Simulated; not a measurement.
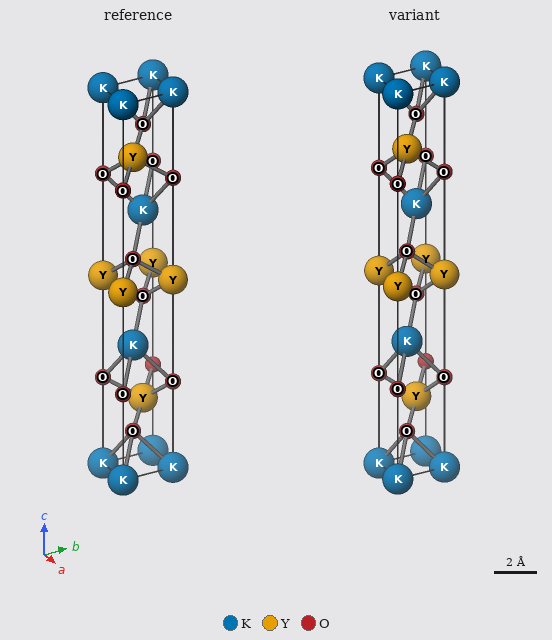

Left: a symmetric starting cell of KYO2. Right: the same structure after one change, at the same scale. A ball-and-stick model of the conventional cell (3 times the calculation's cell), seen slightly off an axis. Lengths and directions refer to the drawn axes.

All numbers below come from an electronic-structure code, DFT PBEsol, scalar-relativistic, plane waves, PAW. (plane-wave cutoff 420 eV; k-point mesh 9 × 9 × 9; occupations gaussian; smearing width 0.02 eV; no spin polarisation)

Question: What distinguishes the right structure from the left one?

Answer: The cell is strained by +2.6 % along c and −6.4 % across it (volume −10.2 %) and the O atoms are displaced by 0.09 Å relative to the cell. No relaxation follows. The starting cell wasn't computed here and needn't be at equilibrium, so the pressure needn't be due to the change alone.

Question: How do the computed properties respond?

Answer: Some distances before and after: K–O 2.786 → 2.669 Å, O–Y 2.305 → 2.259 Å. The space group stays R-3m (No. 166). The pressure is 8.9 GPa (not all of it need come from the change, since the unchanged cell can be under pressure at this level too). The principal stresses (compression positive) are −3.3 GPa along c and 15.1 GPa across it. The largest forces, 0.68 eV/Å, act on 2 O atoms of the calculation's cell. The forces point straight back along the displacements (cosine −1.00).

The PBEsol single point behind this (4 atoms in its input) took 6.7 s (wall time) on one thread (processor not recorded). The program was a development build.
